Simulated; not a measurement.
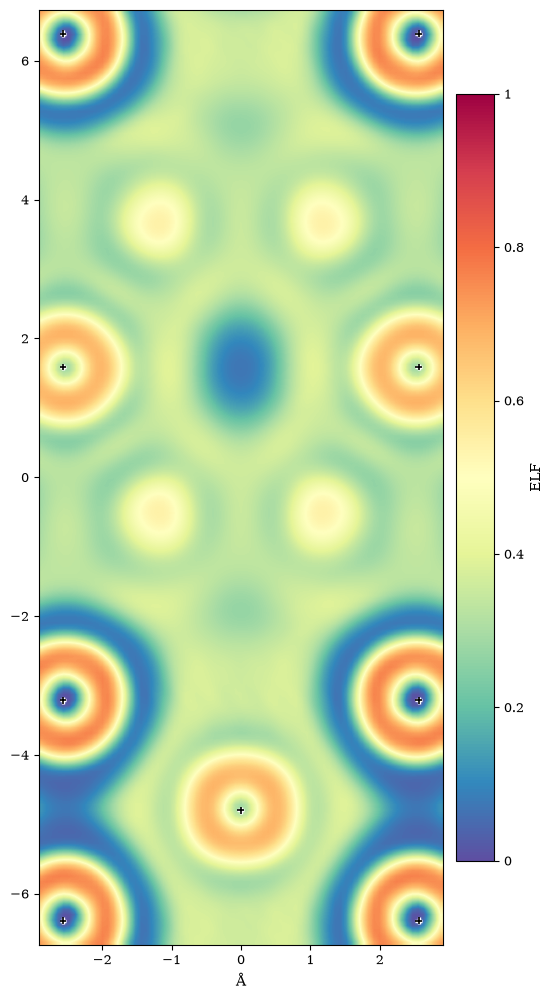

The electron localisation function on a plane through atoms (crosses mark nuclei in the plane).

All numbers below come from DFT PBEsol, scalar-relativistic, plane waves, PAW.

Candidates:
A. ScIr2, a = 5.13 Å, b = 5.13 Å, c = 12.77 Å, α = 90.00°, β = 90.00°, γ = 120.00°. Space group R-3m; changed on purpose from its base cell (biaxial strain in the a-b plane, c and atoms relaxed: -1.0 %); computed pressure about 3 GPa in this cell; computed without spin polarisation.
B. ZrB, a = 3.43 Å, b = 3.43 Å, c = 4.96 Å, α = 90.00°, β = 90.00°, γ = 90.00°. Space group I4/mmm; changed on purpose from its base cell (uniaxial strain along c, a, b and atoms relaxed: +2.0 %); computed pressure about −2 GPa in this cell.

### Which system is this?

Candidate A: ScIr2 on the (100) plane of the conventional cell, which holds Sc and Ir. Sc–Ir (3.02 Å): the ELF is about 0.30 at the midpoint. Sc–Sc (3.18 Å): the ELF is about 0.05 at the midpoint (no shared electron pair shows on this line).

Time and hardware: of two timed runs behind this (PBEsol cell relaxation; inputs of 4 to 6 atoms), the shorter took 66 s of wall time and the longer 92 s, on one thread of Arm Neoverse V2. The hosts were shared, so the times are rough. The program was a development build.
